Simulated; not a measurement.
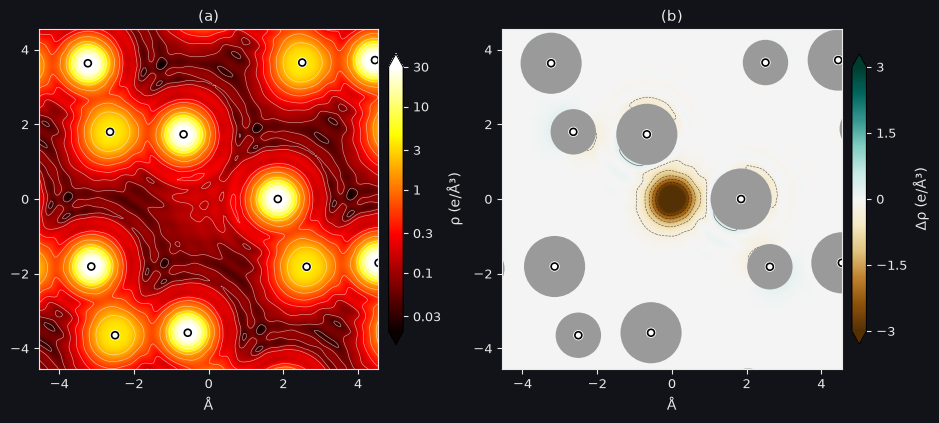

A point defect in AlGaN2, in a 64-site supercell (relaxed): (a) valence pseudo-density and (b) its difference from the perfect crystal, on a plane through the defect site (centre) and two of its neighbours; periodic copies of the defect may show near the edges. Circles mark nuclei; grey discs cover the cores in (b).

Host space group P-4m2; k mesh 2×2×2, Gaussian smearing of 0.05 eV; spin-polarised. The host cell comes from a database of computed structures, not from a measurement. Periodic copies of the defect are only 8.9 Å apart, so its states may overlap. The defect started at one place with small seeded moments; other sites and spin states weren't tried.

Computed with DFT PBE, scalar-relativistic, plane waves, PAW.

### Which defect is it: a nitrogen vacancy, a gallium vacancy or interstitial Li?

A nitrogen vacancy: the site holds no atom, and the density that its bonds or shells gave is missing. Counted by group (filled d shells left out), the cell holds 5 valence electrons fewer than the perfect one, and no moment. The electron count is odd, yet no moment remains: both spins share partly filled bands (by smearing, or filled at some k-points only), which isn't shown to be the ground state.

Run times: 4.6 min (neutral defect) and 11 s (perfect supercell), on 8 threads of Arm Neoverse N1 (shared host).
